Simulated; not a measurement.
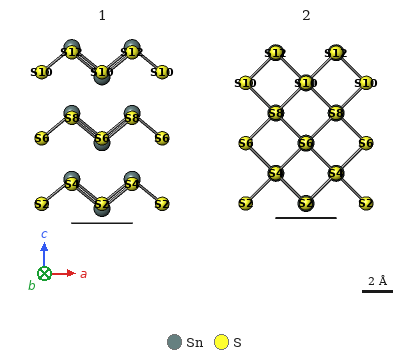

Two geometries of a slab of composition SnS (cut from the Fm-3m phase), drawn at one scale. One is the start of a relaxation, the other its converged end. Style: ball-and-stick. Shown: the cell of the calculation, outlined in the plane, without the vacuum, along the b axis.

Method: DFT PBE, scalar-relativistic, plane waves, PAW. Set-up: plane-wave cutoff 420 eV; k-point mesh 8 × 6 × 1; occupations gaussian; smearing width 0.05 eV; no spin polarisation; dipole correction; atoms relaxed in a fixed cell; force threshold 0.02 eV/Å; at most 60 steps.

Which of the two is the end point?

Answer. Structure 1 is the relaxed one. Case: (1 1 0) slab, atoms relaxed. The slab is the (1 1 0) face of SnS. The largest moves relative to the layer's centre, 0.73 Å, are those of S atoms. By element the largest moves are S 0.73 Å, Sn 0.41 Å. The cell doesn't change. Some distances before and after: S–Sn 2.925 → 3.505 Å, S–Sn 2.925 → 2.668 Å, S–Sn 2.925 → 2.943 Å. Among the angles between lasting bonds that change: Sn–S–Sn 180.0° → 167.4°, S–Sn–S 180.0° → 167.5°, S–Sn–S 180.0° → 168.2°. After 6 geometry steps the energy has fallen by 1.112 eV per cell of the calculation. Largest force component: 1 eV/Å at the start, 0.0049 eV/Å at the end.

Run time: the PBE relaxation behind this (12 atoms in its input) needed 4.1 min on one thread of AMD EPYC 9R45 (Zen 5), with a peak memory of 1.1 GiB. Command: `dft run input.yaml --threads 1 --pin off --max-ram 2560MiB --backend cpu --events-out ev --progress --plain --runs-dir out`. The host was shared, and the program was a development build.
